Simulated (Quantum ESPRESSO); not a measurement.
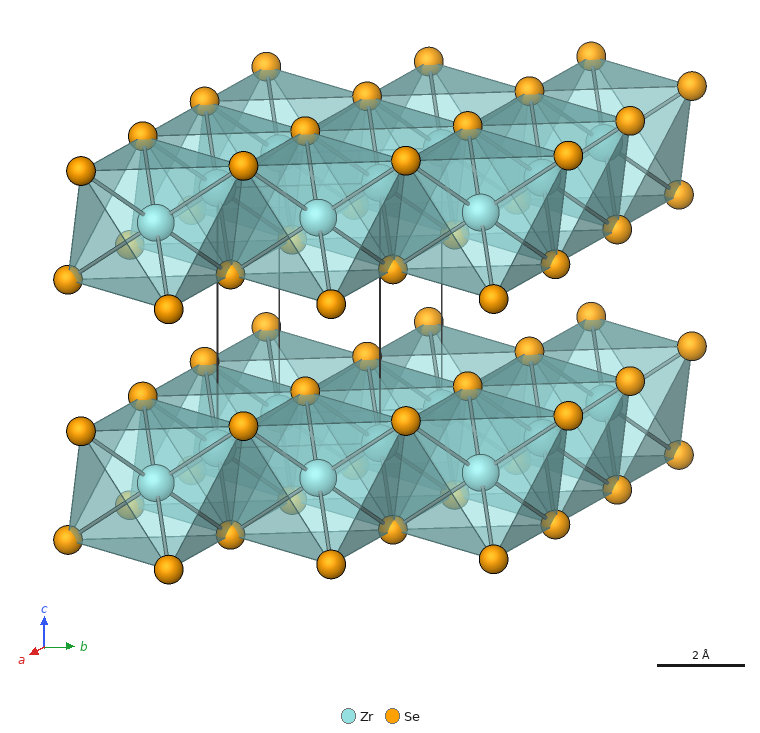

Fig. 1: The input geometry (polyhedral view of the cell of the calculation, repeated 2 × 2 × 1, seen slightly off an axis; polyhedra are completed across the faces of the cell). An atom can appear more than once, as a periodic image.

# Fields calculation of ZrSe2 (part 1 of 3)

The run: fields calculation of ZrSe2 (P-3m1, 3 atoms in the cell). Method and program: Kohn-Sham DFT of a periodic cell, vdW-DF2, DFT+U, PseudoDojo 0.4.1 SR LDA stringent, no spin polarisation (Quantum ESPRESSO 7.5).

The structure derives from an entry of the Crystallography Open Database.

Input file
```
&CONTROL
  calculation = 'scf'
  prefix = 'pwscf'
  outdir = './tmp'
  pseudo_dir = './pseudo'
  tprnfor = .true.
  tstress = .true.
  disk_io = 'low'
/
&SYSTEM
  ibrav = 0
  A = 3.798
  nat = 3
  ntyp = 2
  ecutwfc = 104
  nbnd = 43
  input_dft = 'vdw-df2'
  occupations = 'fixed'
/
&ELECTRONS
  conv_thr = 6d-10
  electron_maxstep = 120
  mixing_beta = 0.05
/
ATOMIC_SPECIES
Zr    91.2240 Zr.upf
Se    78.9710 Se.upf
CELL_PARAMETERS alat
   1.0000000000    0.0000000000    0.0000000000
  -0.5000000000    0.8660254038    0.0000000000
   0.0000000000    0.0000000000    1.6303317536
ATOMIC_POSITIONS alat
Zr     0.0000000000    0.0000000000    0.0000000000
Se     0.5000000000    0.2886751346    1.2227488152
Se     0.0000000000    0.5773502692    0.4075829384
K_POINTS automatic
7 7 4 0 0 0
HUBBARD {ortho-atomic}
U Zr-4d 6.0
```

File pp_density.in
```
&INPUTPP
  prefix = 'pwscf'
  outdir = './tmp'
  filplot = 'density.dat'
  plot_num = 0
/
&PLOT
  nfile = 1
  filepp(1) = 'density.dat'
  iflag = 3
  output_format = 6
  fileout = 'density.cube'
/
```

File pp_potential.in
```
&INPUTPP
  prefix = 'pwscf'
  outdir = './tmp'
  filplot = 'potential.dat'
  plot_num = 11
/
&PLOT
  nfile = 1
  filepp(1) = 'potential.dat'
  iflag = 3
  output_format = 6
  fileout = 'potential.cube'
/
```

File pp_elf.in
```
&INPUTPP
  prefix = 'pwscf'
  outdir = './tmp'
  filplot = 'elf.dat'
  plot_num = 8
/
&PLOT
  nfile = 1
  filepp(1) = 'elf.dat'
  iflag = 3
  output_format = 6
  fileout = 'elf.cube'
/
```

File pp_potential_ks.in
```
&INPUTPP
  prefix = 'pwscf'
  outdir = './tmp'
  filplot = 'potential_ks.dat'
  plot_num = 1
/
&PLOT
  nfile = 1
  filepp(1) = 'potential_ks.dat'
  iflag = 3
  output_format = 6
  fileout = 'potential_ks.cube'
/
```

Launched with:
```bash
OMP_NUM_THREADS=1 pw.x -in pw.in > pw.out
OMP_NUM_THREADS=1 pp.x -in pp_density.in > pp_density.out
OMP_NUM_THREADS=1 pp.x -in pp_potential.in > pp_potential.out
OMP_NUM_THREADS=1 pp.x -in pp_elf.in > pp_elf.out
OMP_NUM_THREADS=1 pp.x -in pp_potential_ks.in > pp_potential_ks.out
```

What the program printed
```
This program is part of the open-source Quantum ESPRESSO suite
     for quantum simulation of materials; please cite
         "P. Giannozzi et al., J. Phys.:Condens. Matter 21 395502 (2009);
         "P. Giannozzi et al., J. Phys.:Condens. Matter 29 465901 (2017);
         "P. Giannozzi et al., J. Chem. Phys. 152 154105 (2020);
          URL
     in publications or presentations arising from this work. More details at

     IMPORTANT: XC functional enforced from input :
     Exchange-correlation= VDW-DF2
                           (   1   4  13   0   2   0   0)
     Any further DFT definition will be discarded
     Please, verify this is what you really want

     Message from routine setup:
     using ibrav=0 with symmetry is DISCOURAGED, use correct ibrav instead

     G-vector sticks info
     --------------------
     sticks:   dense  smooth     PW     G-vecs:    dense   smooth      PW
     Sum        1483    1483    421                74829    74829   11093

     Using Slab Decomposition

     bravais-lattice index     =            0
     lattice parameter (alat)  =       7.1772  a.u.
     unit-cell volume          =     521.9971 (a.u.)^3
     number of atoms/cell      =            3
     number of atomic types    =            2
     number of electrons       =        60.00
     number of Kohn-Sham states=           43
     kinetic-energy cutoff     =     104.0000  Ry
     charge density cutoff     =     416.0000  Ry
     scf convergence threshold =      6.0E-10
     mixing beta               =       0.0500
     number of iterations used =            8  plain     mixing
     Exchange-correlation= VDW-DF2
                           (   1   4  13   0   2   0   0)
     Hubbard projectors: ortho-atomic
     Hubbard parameters of DFT+U (Dudarev formulation) in eV:
     U(Zr-4d) =  6.0000

     Internal variables: lda_plus_u =T, lda_plus_u_kind = 0

     Internal variables: orbital_resolved =F, hub_pot_fix =F, apply_U = F

     celldm(1)=   7.177180  celldm(2)=   0.000000  celldm(3)=   0.000000
     celldm(4)=   0.000000  celldm(5)=   0.000000  celldm(6)=   0.000000

     crystal axes: (cart. coord. in units of alat)
               a(1) = (   1.000000   0.000000   0.000000 )
               a(2) = (  -0.500000   0.866025   0.000000 )
               a(3) = (   0.000000   0.000000   1.630332 )

     reciprocal axes: (cart. coord. in units 2 pi/alat)
               b(1) = (  1.000000  0.577350 -0.000000 )
               b(2) = (  0.000000  1.154701  0.000000 )
               b(3) = (  0.000000 -0.000000  0.613372 )

     PseudoPot. # 1 for Zr read from file:
     Zr.upf
     Pseudo is Norm-conserving + core correction, Zval = 12.0
     Generated using ONCVPSP code by D. R. Hamann
     Using radial grid of 1584 points,  6 beta functions with:
                l(1) =   0
                l(2) =   0
                l(3) =   1
                l(4) =   1
                l(5) =   2
                l(6) =   2

     PseudoPot. # 2 for Se read from file:
     Se.upf
     Pseudo is Norm-conserving + core correction, Zval = 24.0
     Generated using ONCVPSP code by D. R. Hamann
     Using radial grid of 1198 points,  6 beta functions with:
                l(1) =   0
                l(2) =   0
                l(3) =   1
                l(4) =   1
                l(5) =   2
                l(6) =   2

     atomic species   valence    mass     pseudopotential
     Zr               12.00    91.22400     Zr( 1.00)
     Se               24.00    78.97100     Se( 1.00)

     12 Sym. Ops., with inversion, found

   Cartesian axes

     site n.     atom                  positions (alat units)
         1        Zr     tau(   1) = (   0.0000000   0.0000000   0.0000000  )
         2        Se     tau(   2) = (   0.5000000   0.2886751   1.2227488  )
         3        Se     tau(   3) = (   0.0000000   0.5773503   0.4075829  )

     number of k points=    28
                       cart. coord. in units 2pi/alat
        k(    1) = (   0.0000000   0.0000000   0.0000000), wk =   0.0102041
        k(    2) = (   0.0000000   0.0000000   0.1533430), wk =   0.0204082
        k(    3) = (   0.0000000   0.0000000  -0.3066860), wk =   0.0102041
        k(    4) = (   0.0000000   0.1649572   0.0000000), wk =   0.0612245
        k(    5) = (   0.0000000   0.1649572   0.1533430), wk =   0.0612245
        k(    6) = (   0.0000000   0.1649572  -0.3066860), wk =   0.0612245
        k(    7) = (   0.0000000   0.3299144   0.0000000), wk =   0.0612245
        k(    8) = (   0.0000000   0.3299144   0.1533430), wk =   0.0612245
        k(    9) = (   0.0000000   0.3299144  -0.3066860), wk =   0.0612245
        k(   10) = (   0.0000000   0.4948717   0.0000000), wk =   0.0612245
        k(   11) = (   0.0000000   0.4948717   0.1533430), wk =   0.0612245
        k(   12) = (   0.0000000   0.4948717  -0.3066860), wk =   0.0612245
        k(   13) = (   0.1428571   0.2474358   0.0000000), wk =   0.0612245
        k(   14) = (   0.1428571   0.2474358   0.1533430), wk =   0.1224490
        k(   15) = (   0.1428571   0.2474358  -0.3066860), wk =   0.0612245
        k(   16) = (   0.1428571   0.4123930   0.0000000), wk =   0.1224490
        k(   17) = (   0.1428571   0.4123930   0.1533430), wk =   0.1224490
        k(   18) = (   0.1428571   0.4123930  -0.3066860), wk =   0.1224490
        k(   19) = (   0.1428571   0.5773503   0.0000000), wk =   0.0612245
        k(   20) = (   0.1428571   0.5773503   0.1533430), wk =   0.1224490
        k(   21) = (   0.1428571   0.5773503  -0.3066860), wk =   0.0612245
        k(   22) = (   0.2857143   0.4948717   0.0000000), wk =   0.0612245
        k(   23) = (   0.2857143   0.4948717   0.1533430), wk =   0.1224490
        k(   24) = (   0.2857143   0.4948717  -0.3066860), wk =   0.0612245
        k(   25) = (   0.0000000   0.1649572  -0.1533430), wk =   0.0612245
        k(   26) = (   0.0000000   0.3299144  -0.1533430), wk =   0.0612245
        k(   27) = (   0.0000000   0.4948717  -0.1533430), wk =   0.0612245
        k(   28) = (  -0.1428571   0.4123930  -0.1533430), wk =   0.1224490

     Dense  grid:    74829 G-vectors     FFT dimensions: (  48,  48,  75)

     Check: negative core charge=   -0.000044

     Initial potential from superposition of free atoms

     starting charge      59.9979, renormalised to      60.0000

     %%%%%%%%%%%%%%%%%%%%%%%%%%%%%%%%%%%%%%%%%%%%%%%%%%%%%%%%%%%%%%%%%%%%%%%%
     %                                                                      %
     % You are using vdW-DF, which was implemented by the Thonhauser group. %
     % Please cite the following two papers that made this development      %
     % possible and the two reviews that describe the various versions:     %
     %                                                                      %
     %   T. Thonhauser et al., PRL 115, 136402 (2015).                      %
     %   T. Thonhauser et al., PRB 76, 125112 (2007).                       %
     %   K. Berland et al., Rep. Prog. Phys. 78, 066501 (2015).             %
     %   D.C. Langreth et al., J. Phys.: Condens. Matter 21, 084203 (2009). %
     %                                                                      %
     % If you are calculating stress with vdW-DF, please also cite:         %
     %                                                                      %
     %   R. Sabatini et al., J. Phys.: Condens. Matter 24, 424209 (2012).   %
     %                                                                      %
     %%%%%%%%%%%%%%%%%%%%%%%%%%%%%%%%%%%%%%%%%%%%%%%%%%%%%%%%%%%%%%%%%%%%%%%%

     %%%%%%%%%%%%%%%%%%%%%%%%%%%%%%%%%%%%%%%%%%%%%%%%%%%%%%%%%%%%%%%%%%%%%%%%
     %                                                                      %
     %  vdW-DF NEWS:                                                        %
     %                                                                      %
     %  * vdW-DF3 is now available. DOI: 10.1021/acs.jctc.0c00471           %
     %    use with input_dft = 'vdW-DF3-opt1' or 'vdW-DF3-opt2'             %
     %                                                                      %
     %  * Unscreened and range-separated hybrid vdW-DF-cx functionals       %
     %    DOI: 10.1063/1.4986522 and 10.1088/1361-648X/ac2ad2               %
     %    use with input_dft = 'vdW-DF-cx0'    and 'vdW-DF-ahcx'            %
     %  * Unscreened and range-separated hybrid vdW-DF2-b86r functionals    %
     %    DOI: 10.1063/1.4986522 and DOI: 10.1103/PhysRevX.12.041003        %
     %    use with input_dft = 'vdW-DF2-br0' and 'vdW-DF2-ahbr'             %
     %                                                                      %
     %%%%%%%%%%%%%%%%%%%%%%%%%%%%%%%%%%%%%%%%%%%%%%%%%%%%%%%%%%%%%%%%%%%%%%%%

     STARTING HUBBARD OCCUPATIONS:

     =================== HUBBARD OCCUPATIONS ===================
     ------------------------ ATOM    1 ------------------------
     Tr[ns(  1)] =   2.00000
     eigenvalues:
       0.200  0.200  0.200  0.200  0.200
     eigenvectors (columns):
       1.000  0.000  0.000  0.000  0.000
       0.000  1.000  0.000  0.000  0.000
       0.000  0.000  1.000  0.000  0.000
       0.000  0.000  0.000  1.000  0.000
       0.000  0.000  0.000  0.000  1.000
     occupation matrix ns (before diag.):
       0.200  0.000  0.000  0.000  0.000
       0.000  0.200  0.000  0.000  0.000
       0.000  0.000  0.200  0.000  0.000
       0.000  0.000  0.000  0.200  0.000
       0.000  0.000  0.000  0.000  0.200

     Number of occupied Hubbard levels =    2.0000

     Atomic wfc used for Hubbard projectors are orthogonalized

     Starting wfcs are   36 randomized atomic wfcs +    7 random wfcs

     Self-consistent Calculation

     iteration #  1     ecut=   104.00 Ry     beta= 0.05
     Davidson diagonalization with overlap
     ethr =  1.00E-02,  avg # of iterations =  6.3

     =================== HUBBARD OCCUPATIONS ===================
     ------------------------ ATOM    1 ------------------------
     Tr[ns(  1)] =   1.62739
     eigenvalues:
       0.098  0.104  0.104  0.254  0.254
     eigenvectors (columns):
       1.000 -0.000 -0.000  0.000 -0.000
      -0.000 -0.488 -0.362  0.413  0.678
       0.000  0.362 -0.488 -0.678  0.413
       0.000 -0.473  0.638 -0.519  0.316
       0.000  0.638  0.473  0.316  0.519
     occupation matrix ns (before diag.):
       0.098 -0.000 -0.000 -0.000 -0.000
      -0.000  0.199 -0.000  0.000  0.073
      -0.000 -0.000  0.199  0.073 -0.000
      -0.000  0.000  0.073  0.159  0.000
      -0.000  0.073 -0.000  0.000  0.159

     Number of occupied Hubbard levels =    1.6274

     Threshold (ethr) on eigenvalues was too large:
     Diagonalizing with lowered threshold

     Davidson diagonalization with overlap
     ethr =  6.77E-04,  avg # of iterations =  1.0

     total energy              =   -1470.66521566 Ry
     estimated scf accuracy    <       0.40356471 Ry

     iteration #  2     ecut=   104.00 Ry     beta= 0.05
     Davidson diagonalization with overlap
     ethr =  6.73E-04,  avg # of iterations =  1.3

     total energy              =   -1470.55009602 Ry
     estimated scf accuracy    <       0.31074097 Ry

     iteration #  3     ecut=   104.00 Ry     beta= 0.05
     Davidson diagonalization with overlap
     ethr =  5.18E-04,  avg # of iterations =  2.1

     total energy              =   -1470.59735933 Ry
     estimated scf accuracy    <       0.05783569 Ry

     iteration #  4     ecut=   104.00 Ry     beta= 0.05
     Davidson diagonalization with overlap
     ethr =  9.64E-05,  avg # of iterations =  1.8

     total energy              =   -1470.59389379 Ry
     estimated scf accuracy    <       0.04837571 Ry

     iteration #  5     ecut=   104.00 Ry     beta= 0.05
     Davidson diagonalization with overlap
     ethr =  8.06E-05,  avg # of iterations =  2.0
```

Time and hardware: the Quantum ESPRESSO run behind this (3 atoms in its input) took 9.9 min of wall time on one thread of Intel Xeon at 2.6 GHz (Ice Lake). The host was shared, so the time is rough.
